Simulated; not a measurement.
Si2Ni

The calculation's input:

```
crystal:
  lattice:
    - [0.0, 2.8051152926, 2.6825617118]
    - [2.8051152926, 0.0, 2.6825617118]
    - [2.8051152926, 2.8051152926, 0.0]
  atoms:
    - { symbol: Si, position: [0.25, 0.25, 0.25] }
    - { symbol: Si, position: [0.75, 0.75, 0.75] }
    - { symbol: Ni, position: [0.0, 0.0, 0.0] }
basis:
  ecutwfc: 420
kpoints:
  mp_grid: { grid: [16, 16, 16] }
hamiltonian:
  xc: pbe
scf:
  occupations: { method: gaussian, width: 0.15 }
output:
  forces: true
  stress: true
  eigenvalues: true
  write_density: true
  write_potential: true
  elf: true
  volumetric_format: npy
```

Run with:

```sh
dft run input.yaml --threads 2 --pin off --max-ram 5120MiB --backend cpu --events-out ev --progress --plain --runs-dir out
```

Below, planes, directions and counts refer to the conventional cell (a = 3.97 Å, b = 3.97 Å, c = 5.37 Å, α = 90.00°, β = 90.00°, γ = 90.00°).

Space group I4/mmm; changed on purpose from its base cell (strain +0.030 along x and y, -0.015 along z, atoms carried along); computed pressure about −6 GPa in this cell; computed without spin polarisation.

All numbers below come from DFT PBE, scalar-relativistic, plane waves, PAW.

Predict the valence pseudo-density and electron localisation function between the atoms.

Answer. Si–Ni (2.39 Å): ρ at the midpoint is about 0.44 e/Å³; the ELF peaks at about 0.80 in the valence shell of Si, 0.9 Å from its nucleus, and is about 0.55 at the midpoint.

Metal or insulator at this level of theory?

Answer. It has no gap at the Fermi level at this level of theory.

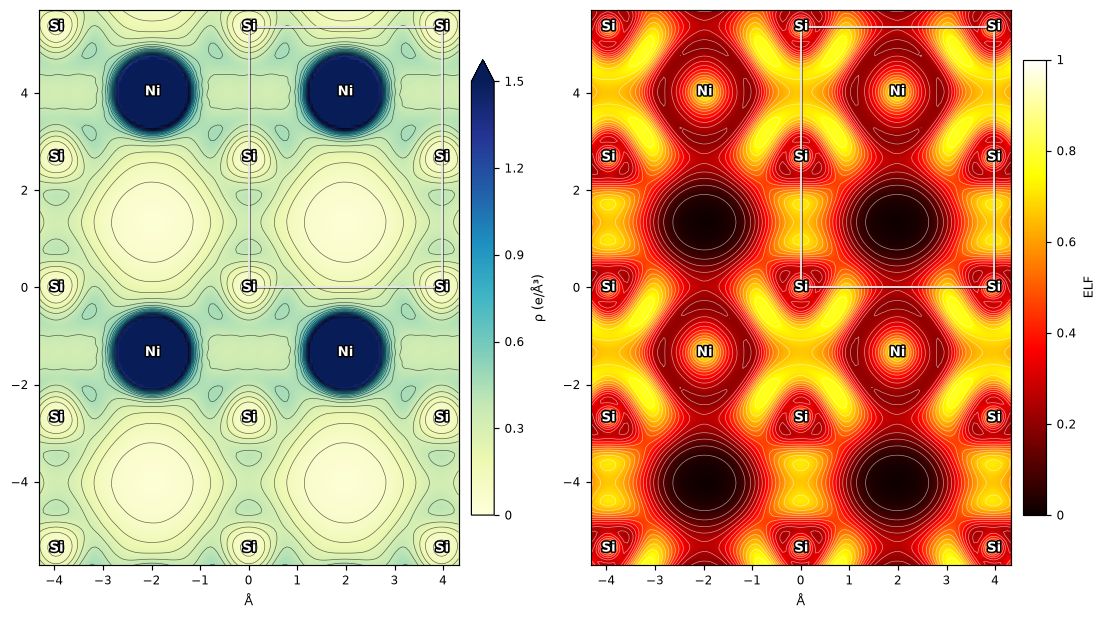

Computed valence pseudo-density and electron localisation function on the (100) plane of the conventional cell, in this order. 

The density is the valence pseudo-density of a PAW calculation; it isn't the true density close to the nuclei.

Run time: the PBE single point behind this (3 atoms in its input) took 8.8 s of wall time on 2 threads of Intel Xeon at 2.7 GHz, with a peak memory of 0.52 GiB. The host was shared with other jobs. The program was a development build.
